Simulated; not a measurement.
# BaTiO₃: a changed input and its effect

System: BaTiO₃ (Pm-3m, 5 atoms in the cell).
Method of the first run: DFT PBE, scalar-relativistic, plane waves, PAW, spin-polarised.

The structure derives from an entry of the Crystallography Open Database. Text and figures count atoms from 1; the logs count them from 0 in places.

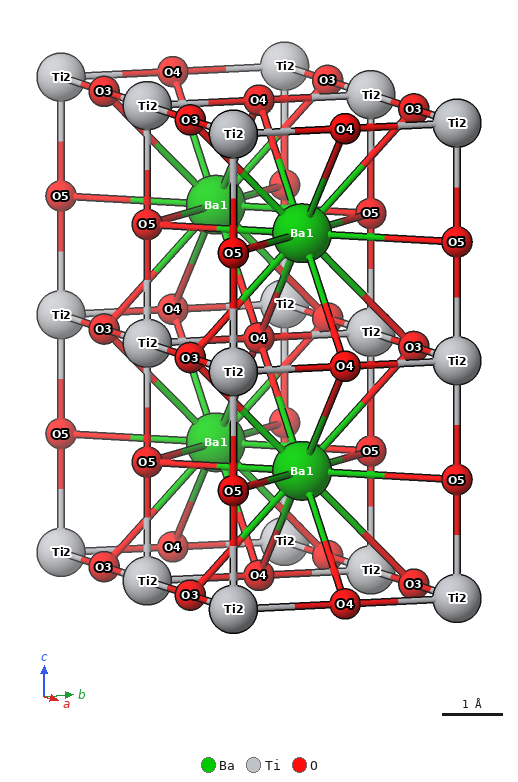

Figure 1. The input geometry (ball-and-stick view of the cell of the calculation, repeated 2 × 1 × 2, seen slightly off an axis; atoms are numbered from 1 in the order of the input).

**The input, the first run**
```yaml
crystal:
  lattice:
    - [4.0206560916, 0.0, 0.0]
    - [0.0, 4.0206560916, 0.0]
    - [0.0, 0.0, 4.0206560916]
  atoms:
    - { symbol: Ba, position: [0.5, 0.5, 0.5] }
    - { symbol: Ti, position: [0.0, 0.0, 0.0], spin: 0.05 }
    - { symbol: O, position: [0.5, 0.0, 0.0] }
    - { symbol: O, position: [0.0, 0.5, 0.0] }
    - { symbol: O, position: [0.0, 0.0, 0.5] }
basis:
  ecutwfc: 420
  ecutrho_ratio: 4
kpoints:
  mp_grid: { grid: [8, 8, 8] }
hamiltonian:
  xc: pbe
scf:
  occupations: { method: gaussian, width: 0.05 }
output:
  forces: true
  stress: true
  eigenvalues: true
  populations: true
magnetization:
  spin_polarized: true
```

Command:
```bash
dft run input.yaml --threads 2 --pin off --max-ram 5120MiB --backend cpu --events-out ev --progress --plain --runs-dir out
```

Hardware: 2 threads of Intel Xeon @ 2.50GHz (Skylake/Cascade Lake), 189 GiB of memory available, shared host.

**Output, shortened to warnings, some set-up lines, iterations and results (the first run)**
```
WARN: the starting moments were not kept: the SCF closed with an absolute magnetisation of 8.7e-8 μB, where they sum to 0.05 μB in size (1 site). That is at most 0.1 of that sum. Measured as dr2_m measures the in/out step, that magnetisation stands 1.4e-15 eV from none, at or under the dr2_threshold of 1.0e-7 eV: it is no larger than a step whose dr2_m would equal this threshold. The system may …
Basis set: ecut = 420 eV, 1309 PW (Γ), exchange–correlation on 54×54×54 points (8 copies of the dense FFT grid, shifted against one another)
Symmetry: 48 space group operations
k-points: 35 of 512
Initial density: superposition of atomic densities (chi_scale 0.1, normalization cell, long waves kept (reshape's long-wave potential 0.00 eV rms))
[...]
SCF iter   1: F=—  HF=-10160.415627 eV  |F-HF|=—  |Δ(HF+E_count)|=         —  Δρ=2.61e-2 (↑2.61e-2 ↓2.47e-2)  dr2=1.96e0  dr2_m=1.08e-3  M=0.000 μB ∫|m|=0.006 μB  β_m=0.30  …
SCF iter   2: F=—  HF=-10159.897924 eV  |F-HF|=—  |Δ(HF+E_count)|=   5.18e-1  Δρ=1.77e-2 (↑1.77e-2 ↓1.69e-2)  dr2=9.59e-1  dr2_m=5.71e-4  M=0.000 μB ∫|m|=0.004 μB  β_m=0.61  …
SCF iter   3: F=—  HF=-10159.539788 eV  |F-HF|=—  |Δ(HF+E_count)|=   3.58e-1  Δρ=4.48e-3 (↑4.40e-3 ↓4.48e-3)  dr2=4.71e-2  dr2_m=2.61e-6  M=0.000 μB ∫|m|=0.001 μB  β_m=0.80  …
SCF iter   4: F=—  HF=-10159.569406 eV  |F-HF|=—  |Δ(HF+E_count)|=   2.96e-2  Δρ=3.32e-3 (↑3.32e-3 ↓3.29e-3)  dr2=2.20e-2  dr2_m=1.25e-7  M=0.000 μB ∫|m|=0.000 μB  β_m=0.68  …
SCF iter   5: F=—  HF=-10159.566681 eV  |F-HF|=—  |Δ(HF+E_count)|=   2.73e-3  Δρ=6.03e-4 (↑6.02e-4 ↓6.03e-4)  dr2=7.29e-4  dr2_m=2.91e-8  M=0.000 μB ∫|m|=0.000 μB  β_m=0.81  …
SCF iter   6: F=—  HF=-10159.567218 eV  |F-HF|=—  |Δ(HF+E_count)|=   5.37e-4  Δρ=1.25e-4 (↑1.25e-4 ↓1.24e-4)  dr2=3.47e-5  dr2_m=6.08e-9  M=0.000 μB ∫|m|=0.000 μB  β_m=0.90  …
SCF iter   7: F=—  HF=-10159.566249 eV  |F-HF|=—  |Δ(HF+E_count)|=   9.69e-4  Δρ=6.75e-5 (↑6.69e-5 ↓6.75e-5)  dr2=1.23e-5  dr2_m=1.44e-10  M=0.000 μB ∫|m|=0.000 μB  β_m=0.95  …
SCF iter   8: F=—  HF=-10159.566252 eV  |F-HF|=—  |Δ(HF+E_count)|=   3.55e-6  Δρ=1.53e-5 (↑1.53e-5 ↓1.51e-5)  dr2=6.14e-7  dr2_m=1.14e-11  M=0.000 μB ∫|m|=0.000 μB  β_m=0.98  …
SCF iter   9: F=—  HF=-10159.566252 eV  |F-HF|=—  |Δ(HF+E_count)|=   2.99e-7  Δρ=5.19e-6 (↑5.19e-6 ↓5.12e-6)  dr2=8.57e-8  dr2_m=9.78e-13  M=0.000 μB ∫|m|=0.000 μB  β_m=0.99  …
SCF iter  10: F=-10159.566252 eV  HF=-10159.566252 eV  |F-HF|=1.73e-10  |Δ(HF+E_count)|=   7.69e-9  Δρ=4.77e-7 (↑4.77e-7 ↓4.76e-7)  dr2=4.55e-10  dr2_m=1.52e-14  M=0.000 μB …
SCF 1 converged in 10 iterations: F = -10159.566252 eV  dr2 = 4.55e-10
WARN: the starting moments were not kept: the SCF closed with an absolute magnetisation of 8.7e-8 μB, where they sum to 0.05 μB in size (1 site). That is at most 0.1 of that sum. Measured as dr2_m measures the in/out step, that magnetisation stands 1.4e-15 eV from none, at or under the …
SCF converged after 10 iterations
Magnetization: 0.0000 μB (20.0000 up, 20.0000 down)
Absolute magnetization: 0.0000 μB (∫|ρ↑−ρ↓|, with the PAW one-centre terms)
Spin contamination: 0.0000 ħ² per cell (⟨S²⟩ above its minimum at these occupations)
Per-site moments (μB) at R_I (Å): [(-1.4218348708331518e-9, 1.1727511897156113), (8.486060109597211e-9, 0.8292603188925001), (4.361600331289058e-9, 0.8292603188925001), (4.3616003055143785e-9, 0.8292603188925001), (4.361600347698137e-9, 0.8292603188925001)]
Free energy (F): -10159.566252 eV
Harris-Foulkes:  -10159.566252 eV  (|F-HF|=1.73e-10)
Internal energy: -10159.566252 eV  (E = F + TS)
E sigma→0 (E₀):  -10159.566252 eV
Fermi energy:    11.003760 eV
--- Per-component energies (eV) ---
  E_band       = -148.023409
  E_kinetic    = 968.368407
  E_local      = -2110.031335  (includes V_loc(G=0)·N_el)
  E_nonlocal   = 203.305138
  E_hartree    = 822.224602
  E_xc         = -491.101878
  E_vxc        = -545.639926  (∫ρ·V_xc dr)
[...]
```

For the second run the input was changed thus:
```diff
-    - [4.0206560916, 0.0, 0.0]
-    - [0.0, 4.0206560916, 0.0]
-    - [0.0, 0.0, 4.0206560916]
+    - [4.006, 0.0, 0.0]
+    - [0.0, 4.006, 0.0]
+    - [0.0, 0.0, 4.006]
-    - { symbol: Ti, position: [0.0, 0.0, 0.0], spin: 0.05 }
+    - { symbol: Ti, position: [0.0, 0.0, 0.0], spin: 1.0 }
```

How does the second run compare with the first run?

With the same functional and potentials, the second run lies 0.6 meV per atom higher. The pressure goes from −0.17 to 1.65 GPa. The volume per atom goes from 13.00 to 12.86 Å³. The number of SCF iterations is the same. The plane waves at Γ go from 1309 to 1237.

**Output, shortened to warnings, some set-up lines, iterations and results (the second run)**
```
WARN: the starting moments were not kept: the SCF closed with an absolute magnetisation of 2.8e-7 μB, where they sum to 1 μB in size (1 site). That is at most 0.1 of that sum. Measured as dr2_m measures the in/out step, that magnetisation stands 1.2e-14 eV from none, at or under the dr2_threshold of 1.0e-7 eV: it is no larger than a step whose dr2_m would equal this threshold. The system may hold …
Basis set: ecut = 420 eV, 1237 PW (Γ), exchange–correlation on 54×54×54 points (8 copies of the dense FFT grid, shifted against one another)
Symmetry: 48 space group operations
k-points: 35 of 512
Initial density: superposition of atomic densities (chi_scale 0.1, normalization cell, long waves kept (reshape's long-wave potential 0.00 eV rms))
[...]
SCF iter   1: F=—  HF=-10160.533788 eV  |F-HF|=—  |Δ(HF+E_count)|=         —  Δρ=4.57e-2 (↑4.57e-2 ↓2.61e-2)  dr2=1.96e0  dr2_m=4.38e-1  M=0.000 μB ∫|m|=0.107 μB  β_m=0.30  …
SCF iter   2: F=—  HF=-10159.948745 eV  |F-HF|=—  |Δ(HF+E_count)|=   5.85e-1  Δρ=3.11e-2 (↑3.11e-2 ↓2.02e-2)  dr2=9.51e-1  dr2_m=2.27e-1  M=0.000 μB ∫|m|=0.072 μB  β_m=0.63  …
SCF iter   3: F=—  HF=-10159.540059 eV  |F-HF|=—  |Δ(HF+E_count)|=   4.09e-1  Δρ=4.61e-3 (↑3.54e-3 ↓4.61e-3)  dr2=3.84e-2  dr2_m=6.02e-4  M=0.000 μB ∫|m|=0.014 μB  β_m=0.82  …
SCF iter   4: F=—  HF=-10159.564461 eV  |F-HF|=—  |Δ(HF+E_count)|=   2.44e-2  Δρ=2.25e-3 (↑2.25e-3 ↓1.86e-3)  dr2=8.32e-3  dr2_m=3.76e-5  M=0.000 μB ∫|m|=0.005 μB  β_m=0.78  …
SCF iter   5: F=—  HF=-10159.564242 eV  |F-HF|=—  |Δ(HF+E_count)|=   2.19e-4  Δρ=8.78e-4 (↑7.20e-4 ↓8.78e-4)  dr2=1.36e-3  dr2_m=6.44e-6  M=0.000 μB ∫|m|=0.002 μB  β_m=0.75  …
SCF iter   6: F=—  HF=-10159.564415 eV  |F-HF|=—  |Δ(HF+E_count)|=   1.72e-4  Δρ=1.98e-4 (↑1.79e-4 ↓1.98e-4)  dr2=6.70e-5  dr2_m=5.56e-7  M=0.000 μB ∫|m|=0.001 μB  β_m=0.88  …
SCF iter   7: F=—  HF=-10159.563258 eV  |F-HF|=—  |Δ(HF+E_count)|=   1.16e-3  Δρ=5.86e-5 (↑5.54e-5 ↓5.86e-5)  dr2=7.59e-6  dr2_m=3.34e-8  M=0.000 μB ∫|m|=0.000 μB  β_m=0.94  …
SCF iter   8: F=—  HF=-10159.563266 eV  |F-HF|=—  |Δ(HF+E_count)|=   8.01e-6  Δρ=1.09e-5 (↑1.09e-5 ↓9.92e-6)  dr2=2.96e-7  dr2_m=1.27e-9  M=0.000 μB ∫|m|=0.000 μB  β_m=0.97  …
SCF iter   9: F=—  HF=-10159.563266 eV  |F-HF|=—  |Δ(HF+E_count)|=   3.43e-7  Δρ=1.75e-6 (↑1.75e-6 ↓1.61e-6)  dr2=6.67e-9  dr2_m=2.14e-11  M=0.000 μB ∫|m|=0.000 μB  β_m=0.98  …
SCF iter  10: F=-10159.563266 eV  HF=-10159.563266 eV  |F-HF|=1.88e-9  |Δ(HF+E_count)|=   5.61e-9  Δρ=7.71e-7 (↑7.71e-7 ↓7.64e-7)  dr2=2.02e-9  dr2_m=2.24e-13  M=0.000 μB …
SCF 1 converged in 10 iterations: F = -10159.563266 eV  dr2 = 2.02e-9
WARN: the starting moments were not kept: the SCF closed with an absolute magnetisation of 2.8e-7 μB, where they sum to 1 μB in size (1 site). That is at most 0.1 of that sum. Measured as dr2_m measures the in/out step, that magnetisation stands 1.2e-14 eV from none, at or under the dr2_threshold …
SCF converged after 10 iterations
Magnetization: 0.0000 μB (20.0000 up, 20.0000 down)
Absolute magnetization: 0.0000 μB (∫|ρ↑−ρ↓|, with the PAW one-centre terms)
Spin contamination: 0.0000 ħ² per cell (⟨S²⟩ above its minimum at these occupations)
Per-site moments (μB) at R_I (Å): [(-6.632301410973628e-9, 1.1684762782412403), (1.816292004167625e-8, 0.8262375000000001), (1.9105485910681736e-8, 0.8262375000000001), (1.910548557746671e-8, 0.8262375000000001), (1.9105485852303663e-8, 0.8262375000000001)]
Free energy (F): -10159.563266 eV
Harris-Foulkes:  -10159.563266 eV  (|F-HF|=1.88e-9)
Internal energy: -10159.563266 eV  (E = F + TS)
E sigma→0 (E₀):  -10159.563266 eV
Fermi energy:    11.168921 eV
--- Per-component energies (eV) ---
  E_band       = -141.679727
  E_kinetic    = 969.614071
  E_local      = -2096.812541  (includes V_loc(G=0)·N_el)
  E_nonlocal   = 203.394094
  E_hartree    = 818.460540
  E_xc         = -491.444635
  E_vxc        = -546.110935  (∫ρ·V_xc dr)
[...]
```

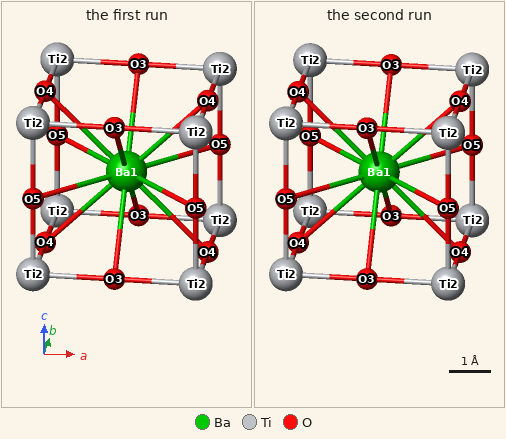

Figure 2. The two input geometries at one scale (ball-and-stick view of the cell of the calculation, seen at an oblique angle). No atom moves by more than 0.005 Å relative to the cell. Cell: a = b = c 4.021 → 4.006 Å (−0.4 %). Volume −1.1 %. Among the contacts that change: Ba1–O3 2.843 → 2.833 Å, Ti2–O3 2.010 → 2.003 Å.

**The two runs side by side**

| quantity | the first run | the second run |
| --- | --- | --- |
| outcome | converged | converged |
| free energy per atom (eV) | −2031.9133 | −2031.9127 |
| gap on the mesh (eV) | 1.78 | 1.81 |
| net moment of the cell (μB) | 0.00 | 0.00 |
| absolute moment of the cell (μB) | 0.00 | 0.00 |
| pressure (GPa) | −0.17 | 1.65 |
| volume per atom (Å³) | 13.00 | 12.86 |
| largest force (eV/Å) | 0.000 | 0.000 |
| SCF iterations | 10 | 10 |
| irreducible k-points | 35 | 35 |
| plane waves at Γ | 1309 | 1237 |
| wall time (shared host) | 12 s | 12 s |

For both runs: Warnings: some starting moments were not kept.
